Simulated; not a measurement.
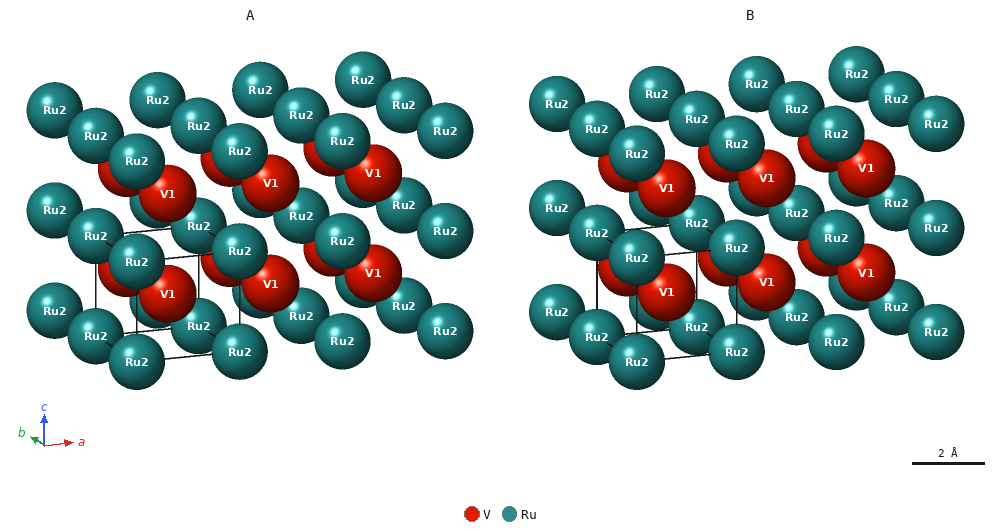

Two geometries of a crystal of VRu (set up in Pm-3m): one is the relaxed structure, the other was perturbed away from it. A spheres-only model of the cell of the calculation, repeated 3 × 2 × 2 with one cell outlined, seen slightly off an axis.

Theory: DFT PBE, scalar-relativistic, plane waves, PAW. Set-up: plane-wave cutoff 420 eV; k-point mesh 14 × 14 × 14; occupations gaussian; smearing width 0.1 eV; no spin polarisation.

Question: Which is the distorted one, and what does the distortion cost?

Answer: Structure A is the perturbed one. Biaxial strain in the a–b plane, +3.0 %, is applied. The c axis and the atoms are relaxed. Energy change: +17.8 meV per atom. Pressure: 0.0 GPa before, −4.5 GPa after. The principal stresses (compression positive) are 0.0 GPa along c and −6.7 GPa across it. Cell: a = b 3.005 → 3.095 Å (+3.0 %), c 3.005 → 2.891 Å (−3.8 %). Volume +2.1 %. No atom moves by more than 0.005 Å relative to the cell. Some distances before and after: V–V 3.005 → 2.891 to 3.095 Å, Ru–Ru 3.005 → 2.891 to 3.095 Å, Ru–V 2.602 → 2.623 Å. The space group (tolerance 0.01 Å) goes from Pm-3m (No. 221) to P4/mmm (No. 123).

Wall times with 2 atoms in the input, where recorded: PBE single point, 3.2 s; PBE cell relaxation, 44 s. They ran on one thread (processor not recorded). The times give a sense of scale, and aren't a controlled comparison. The program was a development build.
